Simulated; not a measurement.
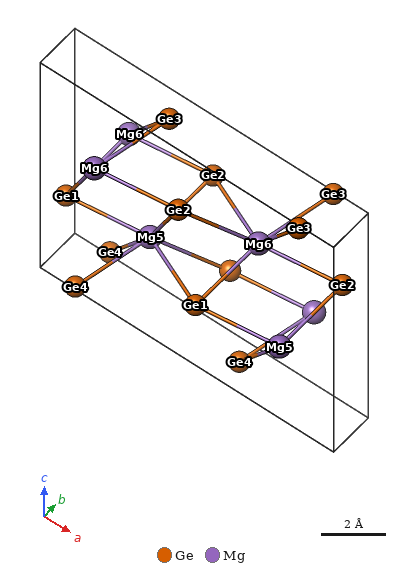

Starting structure of crystalline MgGe₂ (set up in C2/m). Style: ball-and-stick. Shown: the conventional cell (2 times the calculation's cell), slightly off an axis. Lengths and directions refer to the drawn axes.

The run lets cell and atoms move.

Level of theory: Kohn-Sham DFT of a periodic cell, LDA, built-in PAW.

Input
```yaml
crystal:
  lattice:
    - [5.521485, -1.849846, 0.0]
    - [5.521485, 1.849846, 0.0]
    - [-3.217625, 0.0, 6.007774]
  atoms:
    - { symbol: Ge, position: [0.529234, 0.529234, 0.293621] }
    - { symbol: Ge, position: [0.470766, 0.470766, 0.706379] }
    - { symbol: Ge, position: [0.88039, 0.88039, 0.98544] }
    - { symbol: Ge, position: [0.11961, 0.11961, 0.01456] }
    - { symbol: Mg, position: [0.815286, 0.815286, 0.349253] }
    - { symbol: Mg, position: [0.184714, 0.184714, 0.650747] }
hamiltonian:
  xc: lda
  pseudopotentials: { kind: paw }
kpoints:
  mp_grid: { grid: [8, 8, 5] }
scf:
  occupations: { method: fermi_dirac, width: 0.05 }
output:
  forces: true
  stress: true
  eigenvalues: true
relax:
  f_tol: 0.01
  max_steps: 40
  cell: { stress_tol: 0.05 }
```

Launched with:
```bash
dft run input.yaml --threads 2 --pin off --max-ram 5632MiB --backend cpu --events-out ev --progress --plain --runs-dir out
```

Q: Predict the outcome.

A: The largest moves relative to the cell, 0.69 Å, are those of Ge3 and Ge4. Ge4 goes along [−1 0 −2]. By element the largest moves are Ge 0.69 Å, Mg 0.66 Å. Cell: a 11.043 → 11.528 Å (+4.4 %), b 3.700 → 3.813 Å (+3.1 %), c 6.815 → 6.557 Å (−3.8 %), β 118.2° → 124.6°. Volume −3.4 %. Near-neighbour distances that change, for instance: Ge1–Ge2 3.169 → 2.477 Å, Ge1–Mg5 3.161 → 3.679 Å, Ge1–Ge3 2.697 → 2.480 Å, Ge1–Mg5 (another image) 2.999 → 2.824 Å. New near contacts form, among them: Ge1–Ge2 (3.17 → 2.48 Å). Bond angles that change, for instance: Ge2–Mg6–Ge4 124.4° → 179.9°, Ge4–Ge3–Mg5 126.9° → 168.3°, Ge1–Mg6–Ge4 115.7° → 84.1°. The space group stays C2/m (No. 12). After 11 accepted moves (13 points after the start) the energy has fallen by 74.2 meV per atom. Largest force component: 0.19 eV/Å at the start, 0.0033 eV/Å at the end. The pressure goes from −4.32 to 0.01 GPa. The line search rejected the trial step at point 7 of the run, counted from 0. At 1 point the geometry stayed and the basis and grid were re-selected for the new cell (energy shift of less than 0.05 meV per atom at most each time). Cost: 8.2 min on 2 threads of AMD EPYC 7R43 64-Core Processor (Zen 3) (shared host), peak memory 0.69 GiB.

After the run, drawn alike:

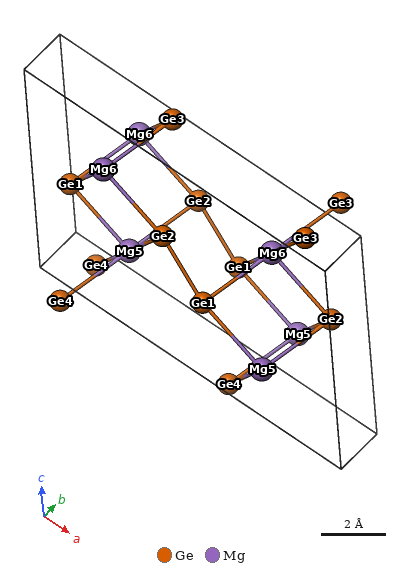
